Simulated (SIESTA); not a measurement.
## TiO2: 7 runs along one coordinate

System: TiO2 (P4₂/mnm, 6 atoms in the cell).
Method: Kohn-Sham DFT of a periodic cell, LDA, PseudoDojo 0.4 standard, converted to PSML, no spin polarisation (SIESTA 5.4.2).

The 7 runs differ only in the geometry, by an even scaling of the cell at fixed fractional positions. The structure derives from a Materials Project entry.

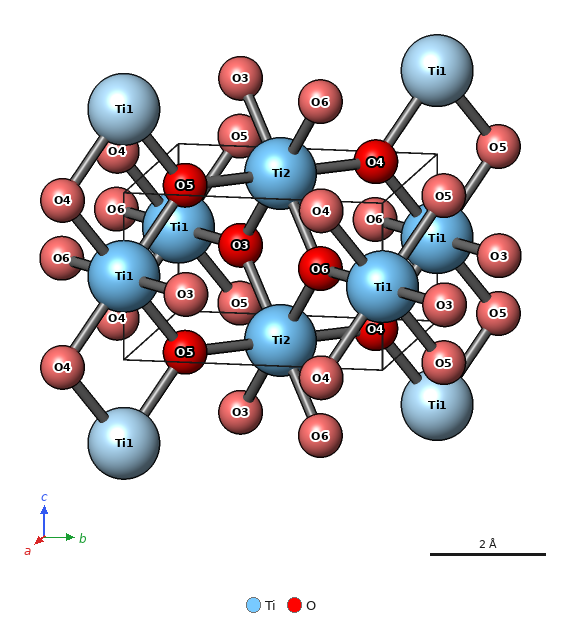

Figure 1. The structure of run 4 (ball-and-stick view of the cell of the calculation, seen slightly off an axis; neighbours outside the cell are drawn fainter; atoms are numbered from 1 in the order of the input). An atom can appear more than once, as a periodic image.

### Input of run 4
```
SystemName                      TiO2
SystemLabel                     TiO2
NumberOfSpecies                 2
NumberOfAtoms                   6
%block ChemicalSpeciesLabel
  1  22 Ti
  2   8 O
%endblock ChemicalSpeciesLabel

LatticeConstant                 1.0 Ang
%block LatticeVectors
     4.5998373239     0.0000000000     0.0000000000
     0.0000000000     4.5998373239     0.0000000000
     0.0000000000     0.0000000000     2.9592135600
%endblock LatticeVectors
AtomicCoordinatesFormat         Fractional
%block AtomicCoordinatesAndAtomicSpecies
     0.0000000000     0.0000000000     0.5000000000  1  Ti
     0.5000000000     0.5000000000     0.0000000000  1  Ti
     0.3043213200     0.3043213200     0.5000000000  2  O
     0.1956786800     0.8043213200     0.0000000000  2  O
     0.8043213200     0.1956786800     0.0000000000  2  O
     0.6956786800     0.6956786800     0.5000000000  2  O
%endblock AtomicCoordinatesAndAtomicSpecies

%block kgrid.MonkhorstPack
    4   0   0  0.0
    0   4   0  0.0
    0   0   7  0.0
%endblock kgrid.MonkhorstPack
XC.Functional                   LDA
XC.Authors                      PW92
PAO.BasisSize                   DZP
PAO.EnergyShift                 0.003 Ry
Mesh.Cutoff                     800 Ry
OccupationFunction              FD
ElectronicTemperature           0.05 eV
MaxSCFIterations                120
SCF.MustConverge                false
SCF.Mixer.Method                Pulay
SCF.Mixer.Weight                0.25
SCF.Mixer.History               8
SCF.DM.Tolerance                5.0e-05
SCF.H.Tolerance                 1.0e-03 eV
WriteForces                     true
Charge.Mulliken                 end
%block PAO.Basis
  Ti 5
  n=3 0 2
    3.157 0.000
  n=4 0 2
    8.686 0.000
  n=3 1 2
    3.575 0.000
  n=4 1 1
    8.686
  n=3 2 2
    6.229 0.000
%endblock PAO.Basis
```

Command:
```bash
siesta TiO2.fdf > TiO2.out 2>&1
```

Lattice vectors (Å) and fractional positions of run 4:
```
   4.599837    0.000000    0.000000
   0.000000    4.599837    0.000000
   0.000000    0.000000    2.959214
Ti  0.000000  0.000000  0.500000
Ti  0.500000  0.500000  0.000000
O   0.304321  0.304321  0.500000
O   0.195679  0.804321  0.000000
O   0.804321  0.195679  0.000000
O   0.695679  0.695679  0.500000
```

Run 2 differs from it as follows:
```diff
-     4.5998373239     0.0000000000     0.0000000000
-     0.0000000000     4.5998373239     0.0000000000
-     0.0000000000     0.0000000000     2.9592135600
+     4.5376697393     0.0000000000     0.0000000000
+     0.0000000000     4.5376697393     0.0000000000
+     0.0000000000     0.0000000000     2.9192192849
```

### Results, with one run withheld

| run | volume per atom (Å³) | free energy per atom, from the lowest run given (meV) | pressure (GPa) | gap on the mesh (eV) |
| --- | --- | --- | --- | --- |
| 1 | 9.809 | 13.71 | 11.35 | 1.82 |
| 2 | 10.018 | ? | ? | ? |
| 3 | 10.227 | 0.00 | −0.40 | 1.73 |
| 4 | 10.435 | 3.78 | −5.33 | 1.68 |
| 5 | 10.644 | 13.69 | −9.80 | 1.64 |
| 6 | 10.853 | 29.14 | −13.81 | 1.60 |
| 7 | 11.062 | 49.51 | −17.37 | 1.56 |

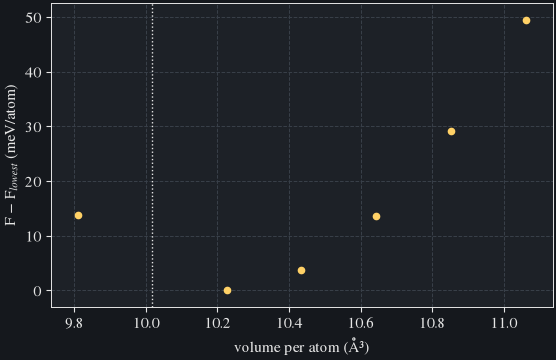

Figure 2. Free energy per atom of the runs given; the dotted line marks run 2.

What should run 2 give?

A cubic polynomial in V^(−2/3) (the Birch–Murnaghan form), fitted to the 6 runs given, misses them by at most 0.01 meV per atom. With x = V^(−2/3) − 0.20866 Å⁻², it reads F = 5.884 − 3103.2 x + 4.0664e+05 x² + 3.1499e+05 x³ (meV per atom). At run 2 it gives 3.04 meV per atom, and the run itself gives 3.04. The slope of the fit gives a pressure −dF/dV of 5.15 GPa there, and the run prints 5.17 GPa. The fit has its minimum at 10.211 Å³ per atom, where V d²F/dV² gives 258 GPa. Cell shape and fractional positions are held, so this is the stiffness under even scaling; the relaxed bulk modulus wasn't computed. The gap on the mesh goes, without turning, from 1.82 eV in run 1 to 1.56 eV in run 7; run 2 has 1.77 eV. These are gaps of this functional on this mesh, which can miss the band edges; they aren't the measured gap.

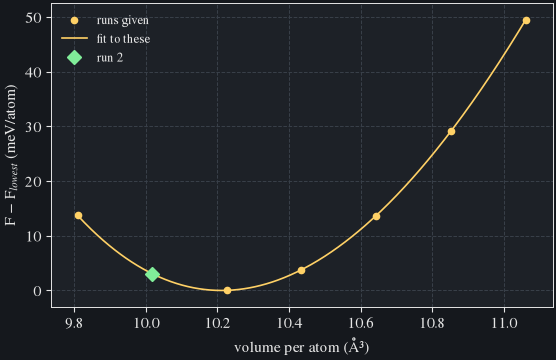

Figure 3. The fit and the withheld run.

### Some lines of the output (run 2)
```
[...]
outcell: Cell volume (Ang**3)        :     60.1080
stepf: Fermi-Dirac step function
siesta: Etot    =     -5013.606648
siesta: FreeEng =     -5013.606648
        iscf     Eharris(eV)        E_KS(eV)     FreeEng(eV)     dDmax    Ef(eV) dHmax(eV)
siesta: E_KS(eV) =            -5035.0107
siesta: E_KS - E_eggbox =     -5035.0107
siesta: Etot    =     -5035.010696
siesta: FreeEng =     -5035.010696
siesta:         Fermi =      -7.617422
siesta: Cell volume =         60.108029 Ang**3
    Orbital volume contribution        =           4.099988 eV
```

Notes: Points of doubt noted for this run: mulliken charges mean little with such far-reaching orbitals. With a small basis of atomic orbitals these values can differ much from converged plane-wave results.

Cost: 7 timed runs behind this (LDA single point; inputs of 6 atoms) took 81 to 95 s of wall time each (median 90 s), on one thread of Intel Xeon Platinum 8488C (Sapphire Rapids). Launch command of the longest: `siesta < TiO2.fdf > TiO2.out 2>&1`. The hosts were shared, so the times are rough.
